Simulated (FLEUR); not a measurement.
# Ca: 7 runs along one coordinate

System: Ca (Im-3m, 1 atom in the cell).
Method: Kohn-Sham DFT of a periodic cell, PBE, all-electron, no spin polarisation (FLEUR MaX-R8.1 (later development tree)).

The 7 runs differ only in the geometry, by an even scaling of the cell at fixed fractional positions. The structure derives from an entry of the Crystallography Open Database.

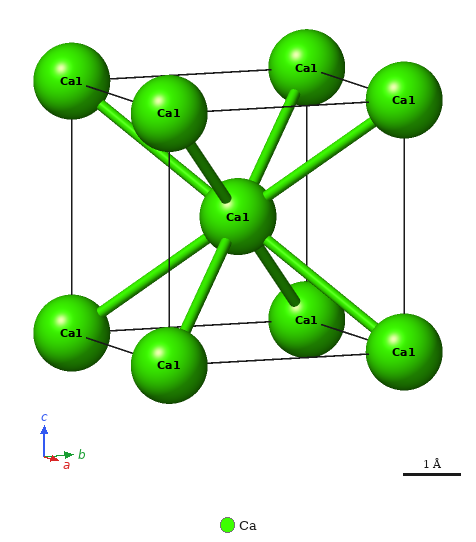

Figure 1. The structure of run 4 (ball-and-stick view of the cell 2 times as large as that of the calculation, set on its symmetry axes, seen slightly off an axis; atoms are numbered from 1 in the order of the input).

## Input of run 4
```
<?xml version="1.0" encoding="UTF-8" standalone="no"?>
<fleurInput fleurInputVersion="0.39">
   <comment>
      Ca                                                                                                  
   </comment>
   <calculationSetup>
      <cutoffs Kmax="4.1" Gmax="12.7" GmaxXC="12.7" numbands="0"/>
      <scfLoop itmax="60" minDistance="0.00001" maxIterBroyd="15" imix="Anderson" alpha="0.05" precondParam="0.0" spinf="2.0" sdNocoIR="T"/>
      <coreElectrons ctail="T" frcor="F" kcrel="0" coretail_lmax="0"/>
      <xcFunctional name="pbe" relativisticCorrections="F"/>
      <magnetism jspins="1"/>
      <soc l_soc="F" theta="0.0" phi="0.0" spav="F"/>
      <expertModes spex="0" secvar="F"/>
      <geometryOptimization l_f="T" forcealpha="1.0" forcemix="BFGS" epsdisp="0.0005" epsforce="0.0002"/>
      <ldaU l_linMix="F" mixParam="0.05" spinf="1.0"/>
   </calculationSetup>
   <cell>
      <bzIntegration valenceElectrons="10.0" mode="hist" fermiSmearingEnergy="0.00183747">
         <kPointListSelection listName="default-1"/>
         <!-- k-points included here -->
         <xi:include xmlns:xi="http://www.w3.org/2001/XInclude" href="kpts.xml"> </xi:include>
      </bzIntegration>
      <!-- symmetry operations included here -->
      <xi:include xmlns:xi="http://www.w3.org/2001/XInclude" href="sym.xml"> </xi:include>
      <bulkLattice scale="1.0">
         <bravaisMatrix>
            <row-1>   -4.2329865191040001     4.2329865191040001     4.2329865191040001</row-1>
            <row-2>    4.2329865191040001    -4.2329865191040001     4.2329865191040001</row-2>
            <row-3>    4.2329865191040001     4.2329865191040001    -4.2329865191040001</row-3>
         </bravaisMatrix>
      </bulkLattice>
   </cell>
   <atomSpecies>
      <species name="Calcium (Ca)" element="Ca" atomicNumber="20">
         <mtSphere radius="2.66" gridPoints="879" logIncrement="0.014"/>
         <atomicCutoffs lmax="11" lnonsphr="8"/>
         <electronConfig flipSpins="F">
            <coreConfig>(1s1/2) (2s1/2) (2p1/2) (2p3/2)</coreConfig>
            <valenceConfig>(3s1/2) (3p1/2) (3p3/2) (4s1/2)</valenceConfig>
         </electronConfig>
         <energyParameters s="4" p="3" d="3" f="4"/>
         <lo type="SCLO" l="0" n="3" eDeriv="0"/>
         <lo type="HELO" l="1" n="4" eDeriv="0"/>
         <lo type="HELO" l="1" n="4" eDeriv="1"/>
         <lo type="SCLO" l="2" n="3" eDeriv="2"/>
         <lo type="SCLO" l="3" n="4" eDeriv="2"/>
      </species>
   </atomSpecies>
   <atomGroups>
      <atomGroup species="Calcium (Ca)">
         <relPos label="                   1">.0000000000 .0000000000 .0000000000</relPos>
         <force calculate="T" relaxXYZ="TTT"/>
      </atomGroup>
   </atomGroups>
   <output dos="F" band="F" slice="F">
      <checks vchk="F" cdinf="F"/>
      <bandDOS minEnergy="-.5*Htr" maxEnergy="0.5*Htr" sigma="0.015" storeEVData="T"/>
      <vacuumDOS vacdos="F" integ="F" star="F" nstars="0" locx1="0.0" locy1="0.0" locx2="0.0" locy2="0.0" nstm="0" tworkf="0.0"/>
      <unfoldingBand unfoldBand="F" supercellX="1" supercellY="1" supercellZ="1"/>
      <plotting iplot="0" polar="F">
         <plot TwoD="T" vec1="  1.0  0.0  0.0" vec2="  0.0  1.0  0.0" vec3="  0.0  0.0  1.0" zero="  0.0  0.0  0.0" file="plot"/>
      </plotting>
      <chargeDensitySlicing numkpt="0" minEigenval="0.0" maxEigenval="0.0" nnne="0" pallst="F"/>
      <specialOutput eonly="F"/>
      <moessbauerParams electricFieldGradient="T" isomerShift="T" coreHyperfine="T" valenceHyperfine="T"/>
      <magneticCircularDichroism mcd="F" energyLo="-10.0" energyUp="0.0"/>
   </output>
  <!-- We include the file relax.xml here to enable relaxations (see documentation) -->
  <xi:include xmlns:xi="http://www.w3.org/2001/XInclude" href="relax.xml"> <xi:fallback/> </xi:include>
</fleurInput>
```

Command:
```bash
inpgen -f crystal.txt -profile fastHighL; fleur_MPI
```

Lattice vectors (Å) and fractional positions of run 4:
```
  -2.240000    2.240000    2.240000
   2.240000   -2.240000    2.240000
   2.240000    2.240000   -2.240000
Ca  0.000000  0.000000  0.000000
```

Run 5 has the same physical settings and fractional positions; its lattice vectors (Å) are:
```
  -2.254835    2.254835    2.254835
   2.254835   -2.254835    2.254835
   2.254835    2.254835   -2.254835
```

## Results, with one run withheld

| run | volume per atom (Å³) | free energy per atom, from the lowest run given (meV) |
| --- | --- | --- |
| 1 | 42.260 | 0.00 |
| 2 | 43.159 | 1.18 |
| 3 | 44.059 | 4.16 |
| 4 | 44.958 | 8.82 |
| 5 | 45.857 | ? |
| 6 | 46.756 | 22.63 |
| 7 | 47.655 | 31.55 |

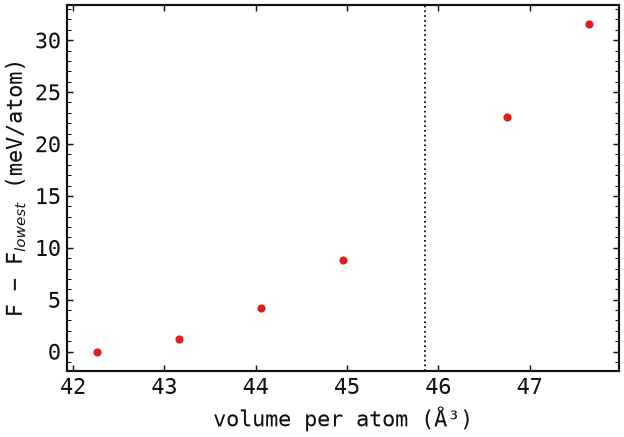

Figure 2. Free energy per atom of the runs given; the dotted line marks run 5.

Estimate the energy of run 5 from the others.

A cubic polynomial in V^(−2/3) (the Birch–Murnaghan form), fitted to the 6 runs given, misses them by under 0.01 meV per atom. With x = V^(−2/3) − 0.07935 Å⁻², it reads F = 7.535 − 4765.9 x + 7.6951e+05 x² − 5.3314e+06 x³ (meV per atom). At run 5 it gives 15.01 meV per atom, and the run itself gives 15.01. The fit has no minimum inside this range.

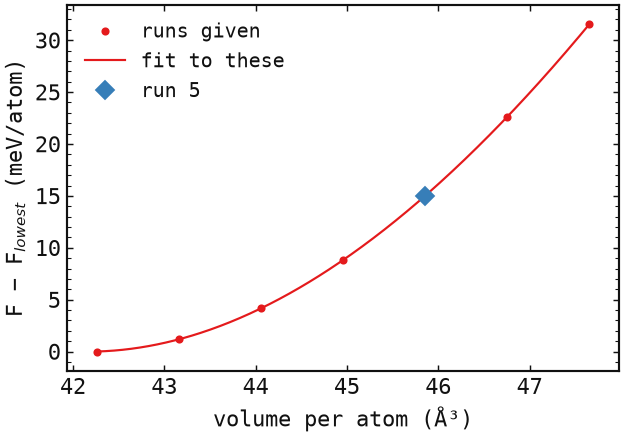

Figure 3. The fit and the withheld run.

## Output (run 5)
```
Welcome to FLEUR        (www.flapw.de)
      MaX-Release 8.1          (www.max-centre.eu)

 ========== k-point set info ==========
 Selected k-point list: default-1
 k-point list type: mesh
 8 x 8 x 8
 Number of k points: 29

 ------------Calculation Setup---------------------------
 Number of MPI-tasks      :            1
 Number of PE/node        :            1
 Number of OMP-threads    :            1
 Most efficient MPI parallelization for:
           1          29
 Additional eigenvalue parallelization possible
 Number of basis functions:          407
 Approximate size of matrices (H+S) per k-point:         0.002 GB
 --------------------------------------------------------

 Iteration:     1   Distance:       1.76215947 me/bohr^3

 Iteration:     2   Distance:       1.66798770 me/bohr^3

 Iteration:     3   Distance:       0.55841698 me/bohr^3

 Iteration:     4   Distance:       0.14063190 me/bohr^3

 Iteration:     5   Distance:       0.11282808 me/bohr^3

 Iteration:     6   Distance:       0.00541133 me/bohr^3

 Iteration:     7   Distance:       0.00515854 me/bohr^3

 Iteration:     8   Distance:       0.00021497 me/bohr^3

 Iteration:     9   Distance:       0.00014986 me/bohr^3

 Iteration:    10   Distance:       0.00001725 me/bohr^3

 Iteration:    11   Distance:       0.00000090 me/bohr^3

 ********************************************************************
 Run finished successfully
 Stop message:
   all done
 ********************************************************************
```

Wall times: PBE equation of state (6 runs), 16 to 19 s each; PBE single point, 23 s. They ran on one thread of Arm Neoverse V1. Each time covers all that its run computed. The hosts were shared with other jobs, which can slow a run.
